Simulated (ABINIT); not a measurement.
Bi2Te3: positron calculation (part 2 of 2)

The same run, continued: Bi2Te3 (R-3m, 5 atoms in the cell); Kohn-Sham DFT of a periodic cell, PBE, JTH PAW PBE v2.0, no spin polarisation (ABINIT 10.8.3); cutoff 517.02 eV, 5×5×5 k-mesh, fermi-dirac of 0.05 eV. The structure derives from an entry of the Crystallography Open Database. The run did not end well.

Geometry of the input (Å; fractional positions):
```
2.1930  1.2661  10.1657
-2.1930  1.2661  10.1657
0.0000  -2.5323  10.1657
Bi 0.6000  0.6000  0.6000
Bi 0.4000  0.4000  0.4000
Te 0.7905  0.7905  0.7905
Te 0.2095  0.2095  0.2095
Te 0.0000  0.0000  0.0000
```

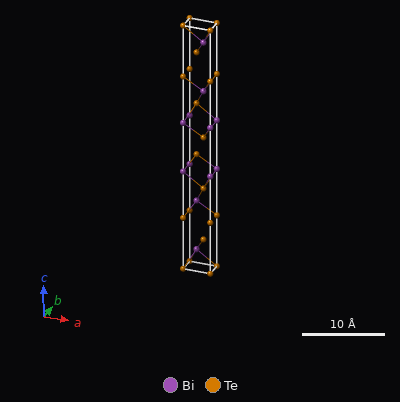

The structure (ball-and-stick view of the cell 3 times as large as that of the calculation, set on its symmetry axes, seen slightly off an axis).

## What the program printed, continued
```
 cartesian forces (hartree/bohr) at end:
    1     -0.00000000000000    -0.00000000000000    -0.00006328491033
    2      0.00000000000000     0.00000000000000     0.00006328491033
    3      0.00000000000000     0.00000000000000    -0.00051401533171
    4     -0.00000000000000    -0.00000000000000     0.00051401533171
    5     -0.00000000000000    -0.00000000000000    -0.00000000000000
 frms,max,avg= 1.8910905E-04 5.1401533E-04   0.000E+00  0.000E+00  0.000E+00 h/b

 cartesian forces (eV/Angstrom) at end:
    1     -0.00000000000000    -0.00000000000000    -0.00325424093123
    2      0.00000000000000     0.00000000000000     0.00325424093123
    3      0.00000000000000     0.00000000000000    -0.02643173108912
    4     -0.00000000000000    -0.00000000000000     0.02643173108912
    5     -0.00000000000000    -0.00000000000000    -0.00000000000000
 frms,max,avg= 9.7243782E-03 2.6431731E-02   0.000E+00  0.000E+00  0.000E+00 e/A
 length scales=  1.889726125908  1.889726125908  1.889726125908 bohr
              =  1.000000000000  1.000000000000  1.000000000000 angstroms
 Fermi (or HOMO) energy (hartree) =  -0.05336   Average Vxc (hartree)=  -0.33412
 Eigenvalues (hartree) for nkpt=  19  k points:
 kpt#   1, nband= 29, wtk=  0.00800, kpt=  0.0000  0.0000  0.0000 (reduced coord)
  -0.91167   -0.91167   -0.91165   -0.91165   -0.91140   -0.91135   -0.91121   -0.91121
  -0.91117   -0.91117   -0.54937   -0.52286   -0.47829   -0.38710   -0.37020   -0.14470
  -0.13565   -0.12258   -0.12258   -0.12162   -0.12162   -0.09076   -0.09076   -0.05857
  -0.04821   -0.03535   -0.03535    0.01404    0.01980
      occupation numbers for kpt#   1
   2.00000    2.00000    2.00000    2.00000    2.00000    2.00000    2.00000    2.00000
   2.00000    2.00000    2.00000    2.00000    2.00000    2.00000    2.00000    2.00000
   2.00000    2.00000    2.00000    2.00000    2.00000    2.00000    2.00000    1.88891
   0.11424    0.00011    0.00011    0.00000    0.00000
 prteigrs : prtvol=0 or 1, do not print more k-points.

--- !EnergyTerms
iteration_state     : {dtset: 1, }
comment             : Components of total free energy in Hartree
kinetic             :  1.66388893798036E+01
hartree             :  5.23417305289770E+01
xc                  : -1.72512546243283E+01
Ewald energy        : -1.15328729773214E+02
psp_core            :  1.62294095986966E+01
local_psp           : -1.57881191724779E+02
PAW spherical_terms :  3.59377528333087E+01
internal            : -1.69313393781535E+02
'-kT*entropy'       : -1.39258518603995E-05
total_energy        : -1.69313407707387E+02
total_energy_eV     : -4.60725253374897E+03
...

--- !EnergyTermsDC
iteration_state     : {dtset: 1, }
comment             : '"Double-counting" decomposition of free energy'
band_energy         : -2.55547666931517E+01
Ewald energy        : -1.15328729773214E+02
psp_core            :  1.62294095986966E+01
xc_dc               : -5.48794989189257E+01
PAW spherical_terms :  1.02201925236052E+01
internal            : -1.69313393262990E+02
'-kT*entropy'       : -1.39258518603995E-05
total_energy_dc     : -1.69313407188842E+02
total_energy_dc_eV  : -4.60725251963863E+03
...

--- !EnergyTermsWithPAWCore
iteration_state     : {dtset: 1, }
comment             : 'Components of total free energy, including PAW core contributions'
Total energy        : -6.34456562933190E+04
Total energy DC     : -6.34456562928005E+04
Total energy (eV)   : -1.72644425902726E+06
Total energy DC (eV): -1.72644425901315E+06
...

 Cartesian components of stress tensor (hartree/bohr^3)
  sigma(1 1)= -5.18119802E-05  sigma(3 2)=  4.63973188E-14
  sigma(2 2)= -5.18119802E-05  sigma(3 1)=  0.00000000E+00
  sigma(3 3)= -4.47318736E-05  sigma(2 1)=  0.00000000E+00

-Cartesian components of stress tensor (GPa)         [Pressure=  1.4549E+00 GPa]
- sigma(1 1)= -1.52436109E+00  sigma(3 2)=  1.36505625E-09
- sigma(2 2)= -1.52436109E+00  sigma(3 1)=  0.00000000E+00
- sigma(3 3)= -1.31605716E+00  sigma(2 1)=  0.00000000E+00

================================================================================
== DATASET  2 ==================================================================

--- !DatasetInfo
iteration_state: {dtset: 2, }
dimensions: {natom: 5, nkpt: 1, mband: 1, nsppol: 1, nspinor: 1, nspden: 1, mpw: 2257, }
cutoff_energies: {ecut:  19.0, pawecutdg:  38.0, }
electrons: {nelect:   1.00000000E+00, charge:   0.00000000E+00, occopt:   2.00000000E+00, tsmear:   1.00000000E-02, }
meta: {optdriver: 0, ionmov: 0, optcell: 0, iscf: 17, paral_kgb: 0, }
...

 mkfilename : getden/=0, take file _DEN from output of DATASET   1.

 Exchange-correlation functional for the present dataset will be:
  GGA: Perdew-Burke-Ernzerhof functional - ixc=11
  J.P.Perdew, K.Burke, M.Ernzerhof, PRL 77, 3865 (1996)

 Real(R)+Recip(G) space primitive vectors, cartesian coordinates (Bohr,Bohr^-1):
 R(1)=  4.1441694  2.3926373 19.2103259  G(1)=  0.1206514  0.0696581  0.0173518
 R(2)= -4.1441694  2.3926373 19.2103259  G(2)= -0.1206514  0.0696581  0.0173518
 R(3)=  0.0000000 -4.7852746 19.2103259  G(3)=  0.0000000 -0.1393163  0.0173518
 Unit cell volume ucvol=  1.1428793E+03 bohr^3
 Angles (23,13,12)=  2.41661116E+01  2.41661116E+01  2.41661116E+01 degrees

 Coarse grid specifications (used for wave-functions):

 getcut: wavevector=  0.0000  0.0000  0.0000  ngfft=  80  80  80
         ecut(hartree)=     19.000   => boxcut(ratio)=   2.06067

 Fine grid specifications (used for densities):

 getcut: wavevector=  0.0000  0.0000  0.0000  ngfft= 120 120 120
         ecut(hartree)=     38.000   => boxcut(ratio)=   2.18449

--- Pseudopotential description ------------------------------------------------
- pspini: atom type   1  psp file is ./Bi.GGA_PBE-JTH.xml
 Pseudopotential format is: paw10
 basis_size (lnmax)=  6 (lmn_size= 18), orbitals=   0   0   1   1   2   2
 Spheres core radius: rc_sph= 2.41230754
 Shapefunction is BESSEL type: shapef(r,l)=aa(1,l)*jl(q(1,l)*r)+aa(2,l)*jl(q(2,l)*r)
 Radius for shape functions =  2.20555141
 Compensation charge density is not taken into account in XC energy/potential

- pspini: atom type   2  psp file is ./Te.GGA_PBE-JTH.xml
 Pseudopotential format is: paw10
 basis_size (lnmax)=  4 (lmn_size=  8), orbitals=   0   0   1   1
 Spheres core radius: rc_sph= 2.31107438
 Shapefunction is SIN type: shapef(r)=[sin(pi*r/rshp)/(pi*r/rshp)]**2
 Radius for shape functions =  2.10488624
 Compensation charge density is not taken into account in XC energy/potential

--------------------------------------------------------------------------------

================================================================================

--- !BeginCycle
iteration_state: {dtset: 2, }
solver: {iscf: 17, nstep: 80, nline: 4, wfoptalg: 10, }
tolerances: {toldfe: 1.00E-09, }
...

     iter   Etot(hartree)      deltaE(h)  residm     nres2
 ETOT  1  -169.05855107344    -1.691E+02 7.027E+01 2.115E+00
 ETOT  2  -169.24655203274    -1.880E-01 1.588E-01 1.285E+00
 ETOT  3  -169.30086433129    -5.431E-02 3.017E+00 8.420E-01
 ETOT  4  -169.34878977426    -4.793E-02 8.475E-02 3.274E-01
 ETOT  5  -169.38375935161    -3.497E-02 3.858E+00 2.026E-01
 ETOT  6  -169.40893440160    -2.518E-02 4.413E-02 2.059E-01
 ETOT  7  -169.42862387911    -1.969E-02 2.761E-01 3.314E-01
 ETOT  8  -169.44048572040    -1.186E-02 8.448E-02 3.540E-01
 ETOT  9  -169.44954283230    -9.057E-03 1.274E-01 5.750E-01
 ETOT 10  -169.45595450011    -6.412E-03 7.363E-02 6.144E-01
[... 60 further cycles ...]
 ETOT 71  -169.52266553758    -9.791E-06 1.099E-04 9.367E-03
 ETOT 72  -169.52267527169    -9.734E-06 3.788E-04 1.027E-04
 ETOT 73  -169.52268449467    -9.223E-06 1.101E-04 1.255E-04
 ETOT 74  -169.52269370935    -9.215E-06 4.013E-04 1.325E-04
 ETOT 75  -169.52270251546    -8.806E-06 1.110E-04 1.063E-04
 ETOT 76  -169.52271133330    -8.818E-06 4.212E-04 8.921E-06
 ETOT 77  -169.52271991458    -8.581E-06 1.120E-04 2.511E-05
 ETOT 78  -169.52272851639    -8.602E-06 4.280E-04 1.044E-06
 ETOT 79  -169.52273698175    -8.465E-06 1.129E-04 2.231E-05
 ETOT 80  -169.52274547283    -8.491E-06 4.262E-04 3.077E-05

 scprqt:  WARNING -
  nstep=   80 was not enough SCF cycles to converge;
  maximum energy difference=  8.491E-06 exceeds toldfe=  1.000E-09

--- !ResultsGS
iteration_state: {dtset: 2, }
comment   : Summary of ground state results
lattice_vectors:
- [  4.1441694,   2.3926373,  19.2103259, ]
- [ -4.1441694,   2.3926373,  19.2103259, ]
- [  0.0000000,  -4.7852746,  19.2103259, ]
lattice_lengths: [  19.79736,   19.79736,   19.79736, ]
lattice_angles: [ 24.166,  24.166,  24.166, ] # degrees, (23, 13, 12)
lattice_volume:   1.1428793E+03
convergence: {deltae: -8.491E-06, res2:  3.077E-05, residm:  4.262E-04, diffor:  0.000E+00, }
etotal    :  -1.69522745E+02
entropy   :   0.00000000E+00
fermie    :  -2.09338284E-01
cartesian_stress_tensor: null
pressure_GPa: null
xred      :
- [  6.0000E-01,   6.0000E-01,   6.0000E-01, Bi]
- [  4.0000E-01,   4.0000E-01,   4.0000E-01, Bi]
- [  7.9050E-01,   7.9050E-01,   7.9050E-01, Te]
- [  2.0950E-01,   2.0950E-01,   2.0950E-01, Te]
- [  0.0000E+00,   0.0000E+00,   0.0000E+00, Te]
cartesian_forces: null
force_length_stats: {min: null, max: null, mean: null, }
...

 Integrated electronic density in atomic spheres:
 ------------------------------------------------
 Atom  Sphere_radius  Integrated_density
    1        2.41231          0.00426672
    2        2.41231          0.00426672
    3        2.31107          0.01463960
    4        2.31107          0.01463960
    5        2.31107          0.00842698

--------------------------------------------------------------------------------
 Results for electron-positron annihilation:

 # Zero-positron density limit of Arponen and Pajanne fitted by Sterne & Kaiser
   Ref.: P.A. Sterne and J.H. Kaiser, Phys. Rev. B 43, 13892 (1991)
 # Enhancement factor of Sterne & Kaiser
   Ref.: P.A. Sterne and J.H. Kaiser, Phys. Rev. B 43, 13892 (1991)

 Positron lifetime                         (ps)   =  2.17859804E+02
 Positron lifetime with IPM for core elec. (ps)   =  2.26942619E+02
 Annihilation rate                         (ns-1) =  4.59010787E+00
 Annihilation rate with IPM for core elec. (ns-1) =  4.40640019E+00

 Annihilation rate core/valence decomposition:
   Core    contribution to ann.rate          (ns-1) =  7.28044949E-01
   Valence contribution to ann.rate          (ns-1) =  3.86206292E+00
   Core    contribution to ann.rate with IPM (ns-1) =  4.85168597E-01
   Valence contribution to ann.rate with IPM (ns-1) =  3.92123160E+00

 Annihilation rate PAW decomposition:
   Plane-wave contribution to ann.rate          (ns-1) =  5.00540021E+00
   Plane-wave valence contribution to ann.rate  (ns-1) =  4.04970061E+00
   On-site core contribution to ann.rate        (ns-1) = -2.27654648E-01
   On-site valence contribution to ann.rate     (ns-1) = -1.87637692E-01
   Plane-wave contribution to ann.rate with IPM (ns-1) =  4.64270407E+00
   Plane-wave core contrb. to ann.rate with IPM (ns-1) =  4.62593388E-01

      (*) IPM=Independent particle Model

================================================================================

 ----iterations are completed or convergence reached----

 Mean square residual over all n,k,spin=   42.623E-05; max=  42.623E-05
 reduced coordinates (array xred) for    5 atoms
       0.600000000000      0.600000000000      0.600000000000
       0.400000000000      0.400000000000      0.400000000000
       0.790500000000      0.790500000000      0.790500000000
       0.209500000000      0.209500000000      0.209500000000
       0.000000000000      0.000000000000      0.000000000000
 rms dE/dt=  0.0000E+00; max dE/dt=  0.0000E+00; dE/dt below (all hartree)
    1       0.000000000000      0.000000000000      0.000000000000
    2       0.000000000000      0.000000000000      0.000000000000
    3       0.000000000000      0.000000000000      0.000000000000
    4       0.000000000000      0.000000000000      0.000000000000
    5       0.000000000000      0.000000000000      0.000000000000

 cartesian coordinates (angstrom) at end:
    1     -0.00000000000000    -0.00000000006000    18.29820000006000
    2      0.00000000000000    -0.00000000004000    12.19880000004000
    3     -0.00000000000000    -0.00000000007905    24.10787850007904
    4      0.00000000000000    -0.00000000002095     6.38912150002095
    5      0.00000000000000     0.00000000000000     0.00000000000000
 length scales=  1.889726125908  1.889726125908  1.889726125908 bohr
              =  1.000000000000  1.000000000000  1.000000000000 angstroms
 Fermi (or HOMO) energy (hartree) =  -0.20934   Average Vxc (hartree)=  -0.31452
 Eigenvalues (hartree) for nkpt=   1  k points:
 kpt#   1, nband=  1, wtk=  1.00000, kpt=  0.0000  0.0000  0.0000 (reduced coord)
  -0.20934

--- !EnergyTerms
iteration_state     : {dtset: 2, }
comment             : Components of total free energy in Hartree
kinetic             :  1.96426449649251E-01
local_psp           : -1.36379118475238E+00
PAW spherical_terms :  7.50933490335475E-03
positronic          : -1.15985540019979E+00
electronic          : -1.69313407188842E+02
electron_positron_interaction:  9.51655592647382E-01
total_energy        : -1.69521606996394E+02
total_energy_eV     : -4.61291792501828E+03
...

--- !EnergyTermsDC
iteration_state     : {dtset: 2, }
comment             : '"Double-counting" decomposition of free energy'
band_energy         : -2.09338283986914E-01
PAW spherical_terms :  0.00000000000000E+00
electron_positron_dc: -9.51655592647320E-01
positronic          : -1.16099387663423E+00
electronic          : -1.69313407188842E+02
electron_positron_interaction:  9.51655592647382E-01
total_energy_dc     : -1.69522745472829E+02
total_energy_dc_eV  : -4.61294890454027E+03
...

== END DATASET(S) ==============================================================
================================================================================

 -outvars: echo values of variables after computation  --------
            acell      1.8897261259E+00  1.8897261259E+00  1.8897261259E+00 Bohr
           etotal1    -1.6931340719E+02
           etotal2    -1.6952274547E+02
            fcart1    -2.5386014233E-20 -1.9569378216E-20 -6.3284910326E-05
                       2.5386014233E-20  1.9569378216E-20  6.3284910326E-05
                       6.9161065829E-20  3.4769265915E-21 -5.1401533171E-04
                      -6.9161065829E-20 -3.4769265915E-21  5.1401533171E-04
                      -0.0000000000E+00 -0.0000000000E+00 -0.0000000000E+00
            fcart2     9.9999999999E+99  9.9999999999E+99  9.9999999999E+99
                       9.9999999999E+99  9.9999999999E+99  9.9999999999E+99
                       9.9999999999E+99  9.9999999999E+99  9.9999999999E+99
                       9.9999999999E+99  9.9999999999E+99  9.9999999999E+99
                       9.9999999999E+99  9.9999999999E+99  9.9999999999E+99
            rprim      2.1930000000E+00  1.2661291403E+00  1.0165666667E+01
                      -2.1930000000E+00  1.2661291403E+00  1.0165666667E+01
                       0.0000000000E+00 -2.5322582807E+00  1.0165666667E+01
           strten1    -5.1811980175E-05 -5.1811980186E-05 -4.4731873618E-05
                       4.6397318834E-14  0.0000000000E+00  0.0000000000E+00
           strten2     9.9999999999E+99  9.9999999999E+99  9.9999999999E+99
                       9.9999999999E+99  9.9999999999E+99  9.9999999999E+99
           xangst     -4.8694381860E-17 -6.0000156145E-11  1.8298200000E+01
                       1.6619532651E-16 -4.0000338378E-11  1.2198800000E+01
                      -2.8995896552E-17 -7.9050626299E-11  2.4107878500E+01
                       7.7158843879E-17 -2.0950197659E-11  6.3891215000E+00
                       0.0000000000E+00  0.0000000000E+00  0.0000000000E+00
             xred      6.0000000000E-01  6.0000000000E-01  6.0000000000E-01
                       4.0000000000E-01  4.0000000000E-01  4.0000000000E-01
                       7.9050000000E-01  7.9050000000E-01  7.9050000000E-01
                       2.0950000000E-01  2.0950000000E-01  2.0950000000E-01
                       0.0000000000E+00  0.0000000000E+00  0.0000000000E+00
 Calculation completed.
```

## What the run reported

- outcome: not converged
- space group (tolerance 0.01 Å): R-3m (166)
- electrons treated: 48
- free energy: −4607.2525 eV
- positron lifetime (one of the program's estimates): 217.9 ps
- Fermi energy: −1.452 eV
- gap on the k-point mesh: 0.28 eV
- pressure: 1.45 GPa
- largest force (length of the vector): 0.026 eV/Å

## Diagnosis

The run did not converge. Its last values aren't those of a finished run. Notes on the run: was not enough SCF cycles. Points of doubt noted for this run: cutoff too low for stress; PAW basis incomplete for positron.

Hardware: one thread of Intel Xeon at 2.7 GHz. The host was shared with other jobs.
